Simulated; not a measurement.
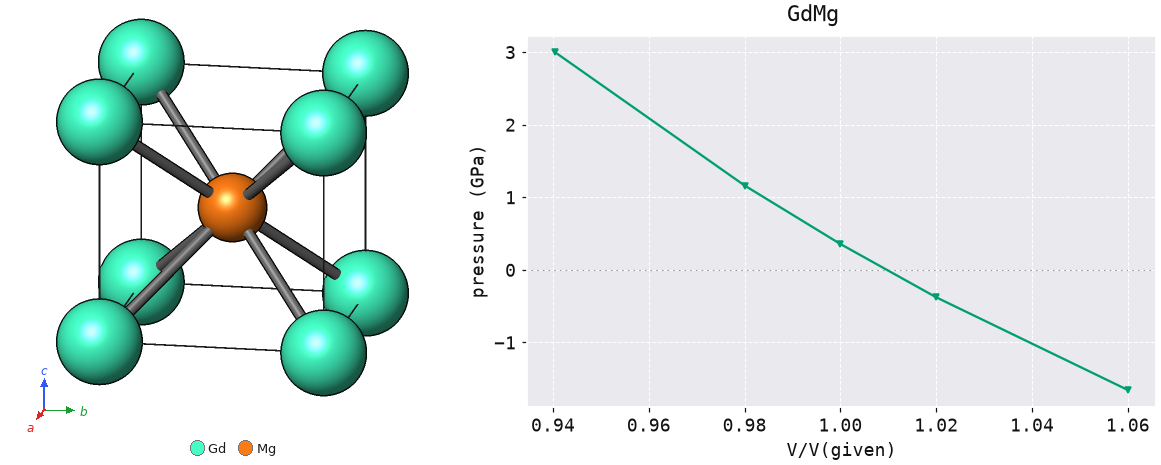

The plot gives the computed pressure against V/V(given) for GdMg, space group Pm-3m (No. 221). The conventional cell is drawn beside the plot.

The given structure:
```
Gd Mg
1.0
     3.82400    0.00000    0.00000
     0.00000    3.82400    0.00000
     0.00000    0.00000    3.82400
Gd Mg
1 1
Direct
  0.00000 0.00000 0.00000
  0.50000 0.50000 0.50000
```

How it was computed, with an electronic-structure code: periodic Kohn-Sham DFT of a crystal at fixed atoms, scaled to the stated factor times the given cell; pressure positive in compression. Level: PBE, collinear spin. The state reached is ferromagnetic.

- method: frozen-core PAW
- relativity: scalar
- k mesh: 11×11×11
- occupations: Fermi–Dirac
- smearing width: 0.05 eV
- wave cutoff: 420 eV
- PAW set: soft_2

V(given) is 27.96 Å³/atom.

From this curve and the settings, what does the calculation give for the cell moment at the same points?

The cell moment falls from 7.583 μB at V/V(given) 0.941 to 7.567 μB at 1.060.

| V/V(given) | cell moment (μB) |
| --- | --- |
| 0.941 | 7.583 |
| 0.980 | 7.583 |
| 1.000 | 7.581 |
| 1.020 | 7.577 |
| 1.060 | 7.567 |

Keep in mind: no spin-orbit coupling on heavy atoms; open f shell, the state may not be the lowest.

Cost: 5 timed runs behind this (inputs of 2 atoms) needed 17 to 26 s of wall time each (median 17 s), on one thread (processor not recorded). Launch command: `dft run input.yaml --threads 1 --pin off --max-ram 3072MiB --backend cpu --events-out ev --progress --plain --runs-dir out`. The program was a development build.
